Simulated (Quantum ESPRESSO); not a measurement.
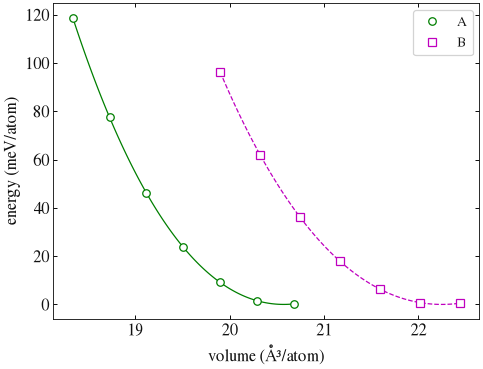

The figure compares two calculations of the energy against volume, each curve from its own zero. The first is for TeRh, space group P6_3/mmc (No. 194).

The cell holds 4 atoms.

Computed with Quantum ESPRESSO 7.5: plane-wave DFT, no spin polarisation; energies at scaled volumes of the given cell, shape and fractions fixed, counted from the fit's minimum, third-order Birch-Murnaghan fit. Level: PBE.

| setting | value |
| --- | --- |
| k mesh | 8×8×5 |
| occupations | Fermi–Dirac |
| smearing width | 0.05 eV |
| potentials | SSSP 1.3 efficiency PBE |
| wave cutoff | 816.3 eV |
| density cutoff | 5987 eV |

In the second, Rh is replaced by Pd on all its sites, which gives TePd in the same structure. The second calculation uses k mesh 7×7×5.

Which of A and B is the second calculation, and what did the change do?

Answer. B. The equilibrium volume rises from 20.57 to 22.25 Å³/atom (+8.2 %) and the bulk modulus falls from 124 to 99 GPa (−20 %).

For both, limits of the calculation: the atomic fractions, and in a volume scan the shape, are frozen while scaling, which makes layered, chain and framework solids too stiff.

V0 and the bulk modulus come from third-order Birch–Murnaghan fits.

Timing: of two timed runs behind this (PBE equation of state; inputs of 4 atoms), the shorter took 7.3 min of wall time and the longer 15 min, on 1 to 2 threads of Arm Neoverse V1 or Arm Neoverse V2. Launch command of the longer: `OMP_NUM_THREADS=2 pw.x -in pw.in > pw.out`. The hosts were shared, so the times are rough.
